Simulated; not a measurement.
# CdCl2: structure and electronic properties, part 3 of 3

The task, for CdCl2: find the equilibrium cell, compute bands, density of states and charges, get the carriers' masses and compare with the cell as listed.

DFT PBE+D3(BJ), scalar-relativistic, plane waves, PAW. Earlier steps stand in the parts before.

### 4 Electronic structure at the relaxed geometry

The COD entry's cell or inner coordinates are ideal or old and differ from later refinements, so a difference from it is no clean test against experiment.

input.yaml

```yaml
crystal:
  lattice:
    - [1.9291756621, 1.1138100879, 5.8453424204]
    - [-1.9291756621, 1.1138100879, 5.8453424204]
    - [0.0, -2.2276201757, 5.8453424204]
  atoms:
    - { symbol: Cd, position: [0.0, 0.0, 0.0] }
    - { symbol: Cl, position: [0.2512424903, 0.2512424903, 0.2512424903] }
    - { symbol: Cl, position: [0.7487575097, 0.7487575097, 0.7487575097] }
basis:
  ecutwfc: 420
kpoints:
  mp_grid: { grid: [9, 9, 9] }
  band_path:
    path:
      - [[0.0, 0.0, 0.0], [0.5, 0.5, 0.5], [0.809128, 0.190872, 0.5]]
      - [[0.5, -0.190872, 0.190872], [0.5, 0.0, 0.0], [0.0, 0.0, 0.0], [0.345436, -0.345436, 0.0]]
      - [[0.654564, 0.0, 0.345436], [0.5, 0.0, 0.5], [0.0, 0.0, 0.0]]
    npoints: 14
hamiltonian:
  xc: pbe
  dispersion: d3bj
scf:
  occupations: { method: gaussian, width: 0.02 }
  n_extra_bands: 7
output:
  forces: true
  stress: true
  eigenvalues: true
  populations: true
  dos: { projected: true, de: 0.02, nscf_kmesh: { grid: [14, 14, 14] } }
  bader: true
  write_density: true
  write_potential: true
  elf: true
  volumetric_format: npy
```

Launch:

```sh
dft run input.yaml --threads 1 --pin off --max-ram 2560MiB --backend cpu --events-out ev --progress --plain --runs-dir out
```

Output:

```text
Warning: RAYON_NUM_THREADS=1 ignored (pool sized by the plan → 1); use --threads N
basis.fft_grid_basis auto: the FFT boxes are laid along the combinations [[1, -1, 0], [0, 1, 0], [0, -1, 1]] of the cell's own vectors, 3.858, 6.255 and 3.858 Å long. The dense box has 27×45×27 points. Along the cell's own vectors, as sized, it would have 45×45×45, 2.78 times as many. Of the 12 symmetry operations that the crystal satisfies within crystal.symmetry.tolerance (time reversal apart; of a slab, those that keep its plane) the dense box along the cell's own vectors carries 12, and the one as laid loses 8 of those. basis.fft_grid_basis: typed keeps the cell's own vectors: state it where this run's energies or levels are differenced outside the engine with another run's, or held beside a run that keeps those vectors. Those combinations have planes normal to reciprocal vector 3, as the cell's own vectors have. Each planar average written beside output.write_density, output.write_potential has a row for each plane of the box: 27. The volumetric files lie along those combinations, not along the cell's own vectors: a cube or XSF file states them, and fields.json those of NumPy files.
scf.n_extra_bands = 7 over 17 filled bands (N_el = 34.0): the run solves 24 bands
Engine: dft, x86_64-unknown-linux-gnu
Pseudopotentials: kind: paw
Pseudopotential: Cd, paw, valence charge 20, recommended cutoff 420 eV (normal), Cd.paw
Pseudopotential: Cl, paw, valence charge 7, recommended cutoff 420 eV (normal), Cl.paw
Functional definition: PBE
  parameter kappa = 0.804
  parameter beta = 0.06672455060314922
  exchange = pbe_x(kappa = kappa, mu = beta*pi^2/3)
  correlation = pbe_c(beta = beta)
Crystal: 3 atoms, lattice volume = 75.361 Å³
Basis set: ecut = 420 eV, 1483 PW (Γ), FFT grids on a1−a2, a2, −a2+a3, exchange–correlation on 54×90×54 points (8 copies of the dense FFT grid, shifted against one another)
Bands: 24, of which v1, the nominal top of the filled ones, is band 17 counted from 1 (16 counted from 0)
Symmetry: 12 space group operations
Space group: R-3m (ITA 166), of the structure as read, at distance tolerance 4.2e-5 Å
k-points: 85 of 729
Non-local potential: Cd, projectors of the file, l = 0: 3, l = 1: 2, l = 2: 2, l = 3: 1
Non-local potential: Cl, projectors of the file, l = 0: 2, l = 1: 2, l = 2: 2
PAW form: soft (Blöchl's): semilocal exchange-correlation on the pseudo side does not see the compensation charge
PAW one-centre angular grid: Cd, 590 points (default); XC on 64 Gauss nodes
PAW one-centre angular grid: Cl, 110 points (default); XC on 64 Gauss nodes
Initial density: superposition of atomic densities (neutral atoms: chi_scale 0, normalization atom), corrected by the library's trained network
Initial wavefunctions: pseudopotential atomic-orbital guess
Functional: x = pbe(κ = 0.804, μ = 0.2195149727645171), c = pbe(β = 0.06672455060314922)
SCF iter   1: F=—  HF=-10417.436702 eV  |F-HF|=—  |Δ(HF+E_count)|=         —  Δρ=3.77e-4  dr2=5.56e-5  ethr=1.77e-3  ⟨swp⟩=5.9  Hψ=9497  notcnv=0  defer=1
preconditioner: auto → Resta (q_TF=auto, 2.389 Å⁻¹)  ε∞=3.4  [insulator: Δε(μ)=3.456 eV  Ē_g=14.096 eV  σ=0.020 eV  W_gap=1.00  n_scr=22 (ndim 8)  ℏωp=21.8 eV  f_vac=0.132  D(μ)=0.00/eV (n_scr^D=0)  ε∞_Penn≈3.4]
SCF iter   2: F=—  HF=-10417.437667 eV  |F-HF|=—  |Δ(HF+E_count)|=   9.65e-4  Δρ=2.52e-4  dr2=2.69e-5  ethr=1.64e-7  ⟨swp⟩=2.9  Hψ=5264  notcnv=0  defer=83
SCF iter   3: F=—  HF=-10417.437682 eV  |F-HF|=—  |Δ(HF+E_count)|=   1.46e-5  Δρ=1.27e-4  dr2=4.71e-6  ethr=7.92e-8  ⟨swp⟩=2.0  Hψ=2375  notcnv=0  defer=83
SCF iter   4: F=—  HF=-10417.437694 eV  |F-HF|=—  |Δ(HF+E_count)|=   1.23e-5  Δρ=1.74e-5  dr2=3.13e-7  ethr=1.39e-8  ⟨swp⟩=2.0  Hψ=3005  notcnv=0  defer=83
iter 5 did not close the SCF: its close was put off for the readings that it lacked (scf_convergence_deferred on its scf_iter line)
SCF iter   5: F=-10417.437694 eV  HF=-10417.437694 eV  |F-HF|=2.76e-8  |Δ(HF+E_count)|=   1.57e-8  Δρ=7.07e-6  dr2=5.12e-8  ethr=9.21e-10  ⟨swp⟩=2.9  Hψ=2969  notcnv=0  defer=83
SCF iter   6: F=-10417.437694 eV  HF=-10417.437694 eV  |F-HF|=3.34e-9  |Δ(HF+E_count)|=  5.06e-10  Δρ=3.13e-6  dr2=9.54e-9  ethr=1.51e-10  ⟨swp⟩=9.0  Hψ=12757  notcnv=0
SCF 1 converged in 6 iterations: F = -10417.437694 eV  dr2 = 9.54e-9
NSCF: frozen V_eff on 101 k-points
NSCF: frozen V_eff on 288 k-points
SCF converged after 6 iterations
Free energy (F): -10417.437694 eV
Harris-Foulkes:  -10417.437694 eV  (|F-HF|=3.34e-9)
Internal energy: -10417.437694 eV  (E = F + TS)
E sigma→0 (E₀):  -10417.437694 eV
Fermi energy:    5.524085 eV
--- Per-component energies (eV) ---
  E_band       = -570.787049
  E_kinetic    = 826.580939
  E_local      = -5025.021445  (includes V_loc(G=0)·N_el)
  E_nonlocal   = 92.523284
  E_hartree    = 2268.156868
  E_xc         = -390.050759
  E_vxc        = -464.419978  (∫ρ·V_xc dr)
  E_paw        = -5403.663188  (= ΣΔE_a)
  E_vpaw       = -536.765330  (= ΣTr[D̂ρ^β])
  E_aug_tail   = 0.000194  (compensation charges beyond the density's cutoff)
  E_ewald      = -2785.252107
  E_disp       = -0.711480  (pairwise vdW)
  E_smearing   = -0.000000  (= −TS)
  E_closure    = -0.000000  (closes the sum)
  Σ components = -10417.437694   (vs F -10417.437694, Δ=0.00e0)
--- Forces (eV/Å), atoms counted from 1 ---
  atom   1  Cd     0.00000000     0.00000000    -0.00000000
  atom   2  Cl     0.00000000    -0.00000000    -0.00263472
  atom   3  Cl     0.00000000     0.00000000     0.00263472
  max |Σ_I F_I| component: 0.00e0 eV/Å
--- Stress (GPa, compression-positive) ---
       -0.003851       0.000000       0.000000
        0.000000      -0.003851       0.000000
        0.000000       0.000000       0.048440
  P = ⅓ Tr σ = 0.0136 GPa (0.136 kbar)
--- Band table (eV; the first three rows and the last of 85) ---
  k-point 0: bands = ["-96.3627", "-57.4506", "-57.4468", "-57.4468", "-9.9372", "-9.2199", "-2.7355", "-2.7355", "-2.5705", "-2.3225", "-2.3225", "0.8104", "3.1567", "3.1567", "3.5851", "3.5851", "3.5944", "7.2520", "9.9693", "12.8022", "12.8022", "14.8688", "15.5068", "15.5068"]
  k-point 1: bands = ["-96.3627", "-57.4506", "-57.4470", "-57.4469", "-9.8830", "-9.2251", "-2.7120", "-2.6956", "-2.5368", "-2.3338", "-2.3244", "0.8353", "2.7915", "3.0702", "3.2718", "3.5601", "3.6382", "7.6700", "10.3722", "12.2371", "12.9960", "14.9632", "15.1843", "15.6252"]
  k-point 2: bands = ["-96.3627", "-57.4506", "-57.4474", "-57.4470", "-9.7394", "-9.2396", "-2.6639", "-2.6098", "-2.4393", "-2.3593", "-2.3139", "0.8716", "2.1497", "2.6824", "2.8379", "3.5163", "3.5643", "8.4258", "11.0457", "11.8940", "13.4198", "14.2679", "14.9026", "15.8792"]
  k-point 84: bands = ["-96.3627", "-57.4506", "-57.4470", "-57.4469", "-9.7287", "-9.4086", "-2.7082", "-2.7039", "-2.4900", "-2.3339", "-2.3242", "1.2304", "2.5601", "2.8958", "2.9358", "3.4774", "3.6924", "8.4847", "10.4357", "12.7531", "13.2403", "14.3032", "14.8164", "15.2539"]
--- Löwdin populations: 3 sites ---
  site symbol       q [e]
     0     Cd     18.6553
     1     Cl      7.5813
     2     Cl      7.5813
  spilling = 0.005358 (of n_electrons = 34.000000)
--- Bader charges: 3 sites ---
  site symbol  charge [e]  shift [e]
     0     Cd      1.1324     0.0021
     1     Cl     -0.5662     0.0011
     2     Cl     -0.5662     0.0011
  estimated error of the sums over rays = 1.4e-4 e
```

Run time: 88 s. Hardware: 1 thread of Intel Xeon Platinum 8488C (Sapphire Rapids), shared host; peak memory 0.67 GiB.

Site by site:

```csv
atom,Löwdin electrons,Bader charge (e),Bader volume (Å³)
Cd1,18.66,+1.13,16.5
Cl2,7.58,-0.57,29.1
Cl3,7.58,-0.57,29.1
```

The Löwdin counts miss 0.18 of the 34 electrons, which the atomic orbitals do not span, so they are no charges.

bands.tsv at the labelled points (eV, zero at the valence-band top; the bands nearest the gap):

```tsv
point	band 14	band 15	band 16	band 17	band 18	band 19	band 20
Γ	-0.64	-0.22	-0.22	-0.21	3.45	6.17	9.00
T	-0.77	-0.77	-0.10	-0.10	4.53	6.22	9.30
H2	-2.01	-1.64	-0.45	-0.33	5.19	8.08	8.45
H0	-2.01	-1.64	-0.45	-0.33	5.19	8.08	8.45
L	-1.53	-1.44	-0.65	-0.34	4.96	7.38	9.23
Γ	-0.64	-0.22	-0.22	-0.21	3.45	6.17	9.00
S0	-2.18	-1.65	-0.45	-0.35	5.22	8.21	8.40
S2	-2.18	-1.65	-0.45	-0.35	5.22	8.21	8.40
F	-1.62	-1.14	-0.09	0.00	4.44	6.61	8.94
Γ	-0.64	-0.22	-0.22	-0.21	3.45	6.17	9.00
```

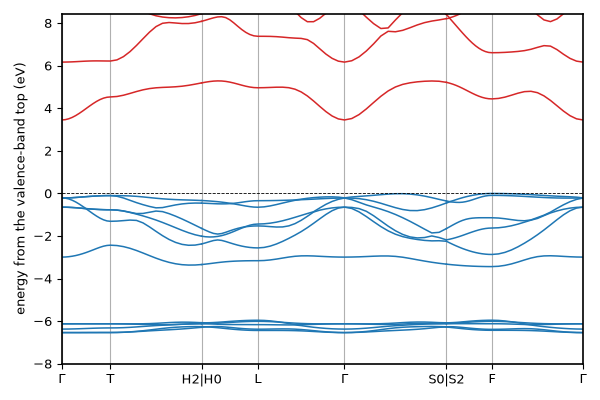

Bands along the path; filled bands blue, empty bands red. Deeper bands lie below the window drawn.

Counts of states by energy window (eV from the valence-band top), total and by projection:

```csv
from,to,total,Cd 5s,Cd 4d,Cl 3p
-6,-5,0.58,0.00,0.57,0.01
-5,-4,0.00,0.00,0.00,0.00
-4,-3,1.43,0.38,0.05,0.96
-3,-2,2.00,0.12,0.05,1.74
-2,-1,3.65,0.01,0.06,3.48
-1,0,4.87,0.00,0.23,4.60
0,1,0.05,0.00,0.00,0.05
1,2,0.00,0.00,0.00,0.00
2,3,0.00,0.00,0.00,0.00
3,4,0.04,0.02,0.00,0.01
4,5,1.29,0.79,0.00,0.37
5,6,0.67,0.42,0.00,0.20
6,7,0.41,0.00,0.00,0.00
7,8,1.41,0.02,0.00,0.03
8,9,1.65,0.01,0.00,0.03
```

A further 21 or so states lie below the table's range.

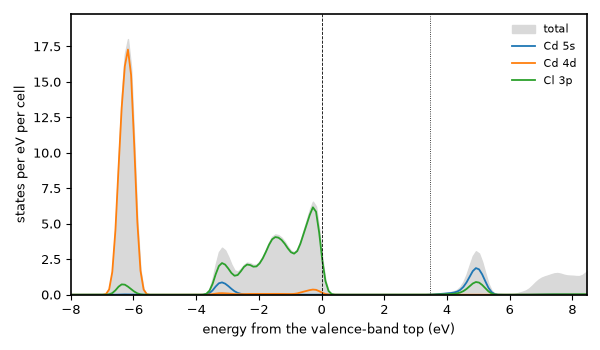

Total and projected density of states, smoothed over about 0.40 eV. The dotted line marks the lowest empty level found on the path.

The maps below are laid out on this run's own conventional cell (a, b, c = 3.858, 3.858, 17.536 Å).

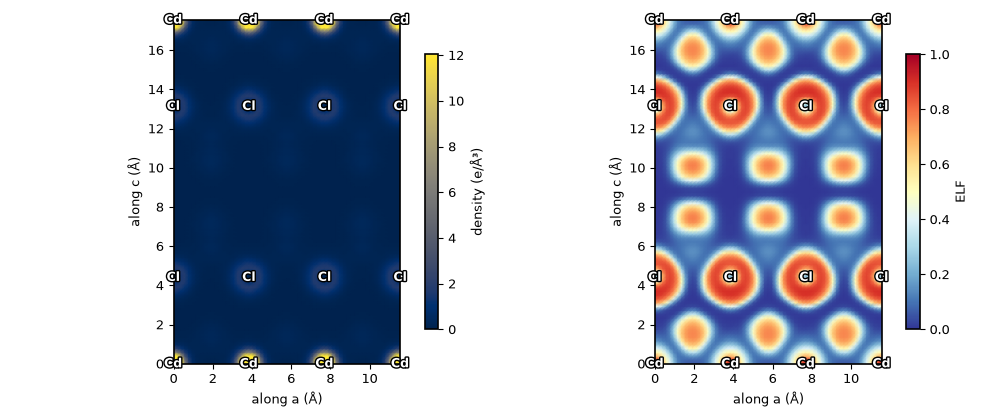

Density (left) and ELF (right) in a lattice plane of the grid's cell (edges 3.86 and 17.54 Å, at 0.000 of the third edge), which holds Cd and Cl. Only atoms in the plane are labelled; the density scale stops at 12.03 e/Å³. Both are smooth fields of the valence electrons: close to the nuclei they are not physical.

The highest ELF values outside the cores: 0.90 in the shell around Cl, 0.7 Å from Cl.

### 5 Seeking the band edges over the whole zone

input.yaml

```yaml
crystal:
  lattice:
    - [1.9291756621, 1.1138100879, 5.8453424204]
    - [-1.9291756621, 1.1138100879, 5.8453424204]
    - [0.0, -2.2276201757, 5.8453424204]
  atoms:
    - { symbol: Cd, position: [0.0, 0.0, 0.0] }
    - { symbol: Cl, position: [0.2512424903, 0.2512424903, 0.2512424903] }
    - { symbol: Cl, position: [0.7487575097, 0.7487575097, 0.7487575097] }
basis:
  ecutwfc: 420
kpoints:
  mp_grid: { grid: [9, 9, 9] }
  band_path: { path: [VBM, CBM], npoints: 2 }
hamiltonian:
  xc: pbe
  dispersion: d3bj
scf:
  occupations: { method: gaussian, width: 0.02 }
output:
  forces: false
  stress: false
  eigenvalues: true
checkpoint:
  read: start.run
  write: ck
  compress: false
  write_wavefunctions: false
  write_every: 100000
```

Launch:

```sh
dft run input.yaml --threads 1 --pin off --max-ram 2560MiB --backend cpu --events-out ev --progress --plain --runs-dir out
```

Output, shortened:

```text
Warning: checkpoint.read: basis.xc_grid differs: saved 2, current 1 (points along each axis for each point of the dense box; where the key is left out runs that use forces, runs that use the stress, dielectric runs by a finite field, finite-displacement phonons, runs of [...]
Warning: checkpoint.read: basis.fft_grid_basis: the saved state records [[1, -1, 0], [0, 1, 0], [0, -1, 1]]; without it this run's FFT boxes would lie on [[1, 0, -1], [0, 1, -1], [0, 0, 1]]; this run lays them on the saved basis, on which the saved density and orbitals are stored
Warning: RAYON_NUM_THREADS=1 ignored (pool sized by the plan → 1); use --threads N
[...]
[... 1 set-up line as earlier in the session ...]
[...]
NSCF: frozen V_eff on 32 k-points
NSCF: frozen V_eff on 32 k-points
NSCF: frozen V_eff on 32 k-points
NSCF: frozen V_eff on 32 k-points
NSCF: frozen V_eff on 6 k-points
NSCF: frozen V_eff on 8 k-points
NSCF: frozen V_eff on 32 k-points
NSCF: frozen V_eff on 4 k-points
NSCF: frozen V_eff on 29 k-points
NSCF: frozen V_eff on 30 k-points
NSCF: frozen V_eff on 3 k-points
NSCF: frozen V_eff on 3 k-points
SCF converged after 2 iterations
Free energy (F): -10417.437700 eV
[...]
E sigma→0 (E₀):  -10417.437700 eV
Fermi energy:    5.524096 eV
[...]
--- Band table (eV; the first three rows and the last of 85) ---
  k-point 0: bands = ["-96.3627", "-57.4506", "-57.4469", "-57.4469", "-9.9372", "-9.2198", "-2.7355", "-2.7355", "-2.5705", "-2.3225", "-2.3225", "0.8104", "3.1568", "3.1568", "3.5851", "3.5851", "3.5945", "7.2520", "9.9693", "12.8022", "12.8022"]
[...]
```

Run time: 20 s. Hardware: 1 thread of Intel Xeon Platinum 8488C (Sapphire Rapids), shared host; peak memory 0.5 GiB.

start.run is the saved state of the run that this one goes on from.

### 6 Eigenvalues a small step from each edge

input.yaml, as its differences from that of step 5:

```diff
@@ -13,3 +13,2 @@
   mp_grid: { grid: [9, 9, 9] }
-  band_path: { path: [VBM, CBM], npoints: 2 }
 hamiltonian:
@@ -23,2 +22,35 @@
   eigenvalues: true
+  eigenstates:
+    kpoints:
+      - [0.0, 0.5, 0.5]
+      - [0.006140757, 0.493859243, 0.5]
+      - [-0.006140757, 0.506140757, 0.5]
+      - [0.003545368, 0.503545368, 0.492909265]
+      - [-0.003545368, 0.496454632, 0.507090735]
+      - [0.018606303, 0.518606303, 0.518606303]
+      - [-0.018606303, 0.481393697, 0.481393697]
+      - [0.006849124, 0.498164783, 0.494986093]
+      - [-0.006849124, 0.501835217, 0.505013907]
+      - [0.017498814, 0.508814472, 0.513156643]
+      - [-0.017498814, 0.491185528, 0.486843357]
+      - [0.015663596, 0.515663596, 0.508142736]
+      - [-0.015663596, 0.484336404, 0.491857264]
+      - [0.016334641, 0.509243905, 0.506648516]
+      - [-0.016334641, 0.490756095, 0.493351484]
+      - [0.0, 0.0, 0.0]
+      - [0.006140757, -0.006140757, 0.0]
+      - [-0.006140757, 0.006140757, 0.0]
+      - [0.003545368, 0.003545368, -0.007090735]
+      - [-0.003545368, -0.003545368, 0.007090735]
+      - [0.018606303, 0.018606303, 0.018606303]
+      - [-0.018606303, -0.018606303, -0.018606303]
+      - [0.006849124, -0.001835217, -0.005013907]
+      - [-0.006849124, 0.001835217, 0.005013907]
+      - [0.017498814, 0.008814472, 0.013156643]
+      - [-0.017498814, -0.008814472, -0.013156643]
+      - [0.015663596, 0.015663596, 0.008142736]
+      - [-0.015663596, -0.015663596, -0.008142736]
+      - [0.016334641, 0.009243905, 0.006648516]
+      - [-0.016334641, -0.009243905, -0.006648516]
+    e_range: [-4.952254, 4.952254]
 checkpoint:
```

Launch:

```sh
dft run input.yaml --threads 1 --pin off --max-ram 2560MiB --backend cpu --events-out ev --progress --plain --runs-dir out
```

Output, shortened:

```text
[...]
NSCF: frozen V_eff on 30 k-points
SCF converged after 2 iterations
Free energy (F): -10417.437700 eV
[...]
E sigma→0 (E₀):  -10417.437700 eV
Fermi energy:    5.524096 eV
[...]
--- Band table (eV; the first three rows and the last of 85) ---
  k-point 0: bands = ["-96.3627", "-57.4506", "-57.4469", "-57.4469", "-9.9372", "-9.2198", "-2.7355", "-2.7355", "-2.5705", "-2.3225", "-2.3225", "0.8104", "3.1568", "3.1568", "3.5851", "3.5851", "3.5945", "7.2520", "9.9693", "12.8022", "12.8022"]
[...]
```

Wall time 11 s (1 thread of Intel Xeon Platinum 8488C (Sapphire Rapids), shared host); peak memory 0.5 GiB.

The search puts the valence top at k = (0.000, 0.500, 0.500) and the conduction bottom at (0.000, 0.000, 0.000), 3.45 eV apart.

Curvature masses (electron masses; step 0.02 1/Å; n/a where the band is flat or the point is no extremum):

```csv
carrier,band,x,y,z,[110],[101],[011],[111]
hole,17,2.14,2.07,0.78,2.16,0.66,0.80,0.71
electron,18,0.36,0.36,0.40,0.36,0.38,0.38,0.37
```

### 7 The cell as listed, for comparison

input.yaml

```yaml
crystal:
  lattice:
    - [1.925, 1.1113992682, 5.82]
    - [-1.925, 1.1113992682, 5.82]
    - [0.0, -2.2227985364, 5.82]
  atoms:
    - { symbol: Cd, position: [0.0, 0.0, 0.0] }
    - { symbol: Cl, position: [0.25, 0.25, 0.25] }
    - { symbol: Cl, position: [0.75, 0.75, 0.75] }
basis:
  ecutwfc: 420
kpoints:
  mp_grid: { grid: [9, 9, 9] }
hamiltonian:
  xc: pbe
  dispersion: d3bj
scf:
  occupations: { method: gaussian, width: 0.02 }
output:
  forces: true
  stress: true
  eigenvalues: true
  populations: true
```

Launch:

```sh
dft run input.yaml --threads 1 --pin off --max-ram 2560MiB --backend cpu --events-out ev --progress --plain --runs-dir out
```

Output, shortened:

```text
[...]
SCF converged after 6 iterations
Free energy (F): -10417.436251 eV
[...]
E sigma→0 (E₀):  -10417.436251 eV
Fermi energy:    5.620133 eV
[...]
--- Forces (eV/Å), atoms counted from 1 ---
  atom   1  Cd    -0.00000000     0.00000000    -0.00000000
  atom   2  Cl     0.00000000    -0.00000000     0.08263053
  atom   3  Cl     0.00000000     0.00000000    -0.08263053
[...]
--- Stress (GPa, compression-positive) ---
[...]
--- Band table (eV; the first three rows and the last of 85) ---
  k-point 0: bands = ["-96.2677", "-57.3535", "-57.3525", "-57.3525", "-9.8330", "-9.1121", "-2.6280", "-2.6280", "-2.4745", "-2.2253", "-2.2253", "0.8691", "3.2843", "3.2843", "3.6870", "3.6870", "3.7066", "7.3291", "10.0872", "12.9340", "12.9340"]
[...]
--- Löwdin populations: 3 sites ---
  site symbol       q [e]
     0     Cd     18.6578
     1     Cl      7.5797
     2     Cl      7.5797
  spilling = 0.005379 (of n_electrons = 34.000000)
```

Run time: 14 s. Hardware: 1 thread of Intel Xeon Platinum 8488C (Sapphire Rapids), shared host; peak memory 0.53 GiB.

By site:

```csv
atom,Löwdin electrons
Cd1,18.66
Cl2,7.58
Cl3,7.58
```

The Löwdin counts miss 0.18 of the 34 electrons, which the atomic orbitals do not span, so they are no charges.

### 8 Atoms relaxed in the listed cell

input.yaml, as its differences from that of step 7:

```diff
@@ -22,2 +22,5 @@
   eigenvalues: true
-  populations: true
+relax:
+  adjacent_minimum: "off"
+  f_tol: 0.01
+  max_steps: 40
```

Launch:

```sh
dft run input.yaml --threads 1 --pin off --max-ram 2560MiB --backend cpu --events-out ev --progress --plain --runs-dir out
```

Output, shortened:

```text
Warning: output.stress: scf.convergence.dr2_threshold = 1e-7 eV (the SCF's general default) is looser than the 3e-10 eV advised for a printed stress (1e-10 eV for each atom of the cell: 3). What an SCF threshold leaves in a stress goes as its square root, and in the free energy as the [...]
Warning: RAYON_NUM_THREADS=1 ignored (pool sized by the plan → 1); use --threads N
[...]
[... 3 set-up lines as earlier in the session ...]
[...]
  k-point 0: bands = ["-96.2597", "-57.3470", "-57.3442", "-57.3442", "-9.8548", "-9.1245", "-2.6372", "-2.6372", "-2.4750", "-2.2211", "-2.2211", "0.8842", "3.2633", "3.2633", "3.6886", "3.6886", "3.7029", "7.3652", "10.0760", "12.9187", "12.9187"]
[...]
--- Relaxed structure (5 steps of the walk, 3 accepted, 0 SCFs on fresh bases) ---
  F+E_penalty+E_count = -10417.43729667 eV   max|allowed force component| = 1.622e-3 eV/Å
  atoms:
    - { symbol: Cd, position: [2.941473760041597e-35, 2.941473760041597e-35, 2.9414737600415974e-35] }
    - { symbol: Cl, position: [0.2507384182164729, 0.2507384182164729, 0.25073841821647286] }
    - { symbol: Cl, position: [0.7492615817835272, 0.7492615817835272, 0.7492615817835271] }
```

Run time: 52 s. Hardware: 1 thread of Intel Xeon Platinum 8488C (Sapphire Rapids), shared host; peak memory 0.55 GiB.

Relaxation path:

| step | energy from step 1 (eV/cell) | largest force component (eV/Å) |
| --- | --- | --- |
| 1 | 0.0000 | 0.0826 |
| 2 | 0.0002 | 0.0906 |
| 3 | 0.0000 | 0.0826 |
| 4 | 0.0002 | 0.0905 |
| 5 | -0.0010 | 0.0016 |

Step 1 is the start. Steps 2, 4 were tried and not accepted.

### 9 Outcome

This closing draws on all 3 parts. Changes of volume or cell count from the first structure of part 1.

| quantity | value |
| --- | --- |
| relaxed cell (conventional) | a = 3.858 Å, b = 3.858 Å, c = 17.536 Å, α = 90.00°, β = 90.00°, γ = 120.00° |
| space group (0.01 Å) | R-3m (No. 166) |
| volume | 25.12 Å³/atom |
| gap | 3.45 eV, indirect on the path |
| Bader charges | Cd +1.13, Cl -0.57 e |
| gap over the zone | 3.45 eV, indirect |
| valence top, conduction bottom (fractional k) | (0.000, 0.500, 0.500), (0.000, 0.000, 0.000) |
| hole masses | 0.66 to 2.16 m0 along the directions sampled |
| electron masses | 0.36 to 0.40 m0 along the directions sampled |
| listed cell | 0.5 meV/atom above the relaxed cell, -0.1 GPa, gap 3.42 eV |
| listed cell, atoms relaxed | 0.1 meV/atom above the relaxed cell, 0.2 GPa, gap 3.46 eV |

In words: The relaxed volume is 0.9 % larger than at the start. The gap is 3.45 eV, with the valence top at F and the conduction bottom at Γ on the path. Of the projected weight, the top eV of the valence band is Cl 3p (95 %), and the lowest eV of the conduction band Cd 5s (63 %) and Cl 3p (26 %). Bader charges of up to 1.1 e point to polar bonding. The curvatures give 0.36 to 0.40 m0 for electrons and 0.66 to 2.16 m0 for holes. These cover the sampled directions only. Held at the listed cell, the crystal is under 0.2 GPa and lies 0.1 meV/atom higher.
